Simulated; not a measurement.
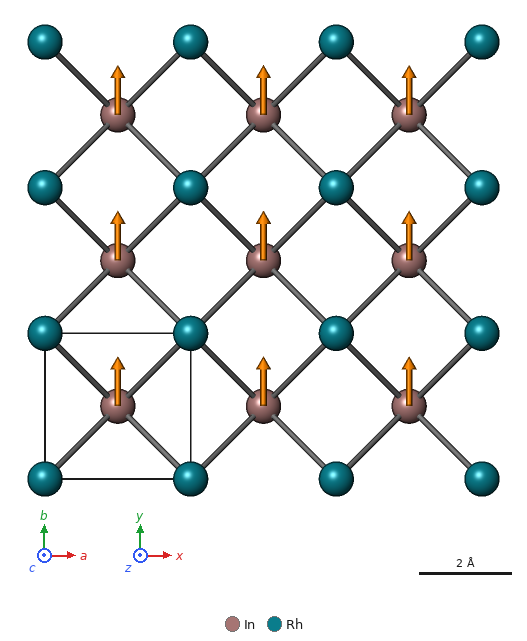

A scan of crystalline InRh (Pm-3m): the whole In sublattice is shifted rigidly, along Cartesian [0 1 0], all else fixed. The picture shows the reference cell. The orange arrows give the direction of positive displacement. Style: ball-and-stick. Shown: the cell of the calculation, repeated 3 × 3 × 2 with one cell outlined, along the c axis.

Level of theory: DFT r2SCAN, scalar-relativistic, plane waves, PAW. Set-up: plane-wave cutoff 500 eV; k-point mesh 16 × 16 × 16; occupations gaussian; smearing width 0.15 eV; no spin polarisation. Energies (free energies at the smearing named) are counted from the cell as listed in its source, which wasn't relaxed.

```xyz
2
Lattice="3.1960 0.0000 0.0000 0.0000 3.1960 0.0000 0.0000 0.0000 3.1960" Properties=species:S:1:pos:R:3 pbc="T T T"
In    1.5980    1.5980    1.5980
Rh    0.0000    0.0000    0.0000
```

**What energies does the calculation give (the displacement: −0.1000, −0.0750, −0.0500, −0.0250, 0.0000, 0.0125, 0.0250, 0.0375, 0.0500, 0.0625, 0.0750, 0.0875, 0.1000 Å)?**

```csv
displacement (Å),ΔE (meV/cell)
−0.1000,31.7
−0.0750,17.8
−0.0500,7.9
−0.0250,2.0
0.0000,0.0
0.0125,0.5
0.0250,2.0
0.0375,4.5
0.0500,7.9
0.0625,12.4
0.0750,17.8
0.0875,24.3
0.1000,31.7
```

Points that are alike by symmetry were computed once.

Of the computed points the lowest is at the displacement 0.00 Å, 0.0 meV/cell. At the ends of the scan the energy is 31.7 meV/cell (−0.10 Å) and 31.7 meV/cell (0.10 Å). A fit over the points gives a curvature at zero of about 6.3 eV/Å² per cell. The well is symmetric. At the highest point the shortest interatomic distance is 2.71 Å, against 2.77 Å in the reference. The distortion takes the space group from Pm-3m to P4mm.

As a plot (hollow markers are points alike by symmetry):

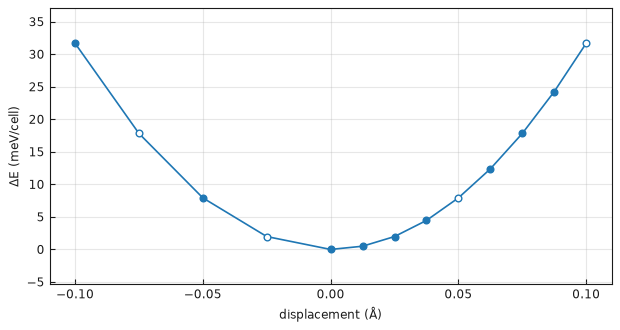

Time and hardware: 9 of the runs behind this (r2SCAN single point; inputs of 2 atoms) needed 12 to 55 s of wall time each (median 53 s), on one thread of Arm Neoverse V1. Launch command: `dft run input.yaml --threads 1 --pin off --max-ram 2560MiB --backend cpu --events-out ev --progress --plain --runs-dir out`. The hosts were shared, and the program was a development build.
